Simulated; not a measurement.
```xyz
30
Lattice="5.0460 -0.0001 -0.0001 -2.5231 4.3700 0.0002 0.0010 -0.0005 13.5650" Properties=species:S:1:pos:R:3 pbc="T T T"
Ga    0.0000    2.9133    0.3140
Ga    0.0004   -0.0002    4.8355
Ga    2.5237    1.4562    9.3573
Ga    5.0461   -0.0001    1.9467
Ga    2.5234    1.4564    6.4684
Ga    0.0007    2.9129   10.9902
Ga    0.0002    2.9132    4.2077
Ga    5.0466   -0.0004    8.7292
Ga    2.5239    1.4561   13.2509
Ga    2.5232    1.4566    2.5748
Ga    0.0005    2.9131    7.0965
Ga    0.0009   -0.0005   11.6180
O     1.5331   -0.0002    3.3911
O     4.0564    1.4563    7.9129
O     1.5338    2.9128   12.4346
O     4.2797    1.3273    3.3911
O     1.7571    2.7838    7.9130
O    -0.7656    4.2404   12.4347
O     1.7567    3.0423    3.3912
O     1.7571    0.1288    7.9129
O    -0.7655    1.5853   12.4346
O     0.9902    1.4566    1.1303
O    -1.5325    2.9131    5.6521
O     3.5138   -0.0005   10.1736
O     3.2895    0.1290    1.1303
O     0.7668    1.5856    5.6520
O     3.2901    3.0420   10.1737
O     3.2894    2.7841    1.1304
O     0.7668    4.2406    5.6521
O     0.7671    1.3271   10.1737
```

Space group R-3c (the run itself found P1).

These are results of Kohn-Sham DFT of a periodic cell, BLYP with D3(BJ), built-in PAW, not measurements.

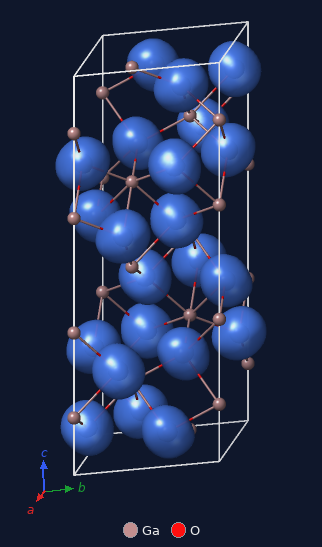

Ga₂O₃. Isosurface of the electron localisation function at 0.65 (blue), seen slightly off an axis. Only the valence region is drawn (cores and ρ < 0.01 e/Å³ removed). Sticks mark near contacts.

Q: What do the ELF domains correspond to?

A: At this value the surface marks out 18 regions wrapped around O (the valence shell of each), counted in one cell of 30 atoms. Regions shared between cells count once.

Values along some short contacts:
Ga–O (1.94 Å): the ELF peaks at about 0.85 in the valence shell of O, 0.6 Å from its nucleus, and is about 0.35 at the midpoint. Ga–O (2.11 Å): the ELF peaks at about 0.85 in the valence shell of O, 0.6 Å from its nucleus, and is about 0.25 at the midpoint (no localised pair shows between them).

Q: Metal or insulator at this level of theory?

A: It is gapped, with a Kohn–Sham gap of 2.6 eV at the computed k-points, an upper bound to the gap of this method.

Cost: the BLYP+D3(BJ) cell relaxation behind this (10 atoms in its input) took 6.4 min of wall time on 4 threads of Arm Neoverse V1, with a peak memory of 0.89 GiB. The command was `dft run input.yaml --threads 4 --pin off --max-ram 11264MiB --backend cpu --events-out ev --progress --plain --runs-dir out`. The host was shared with other jobs. The program was a development build.
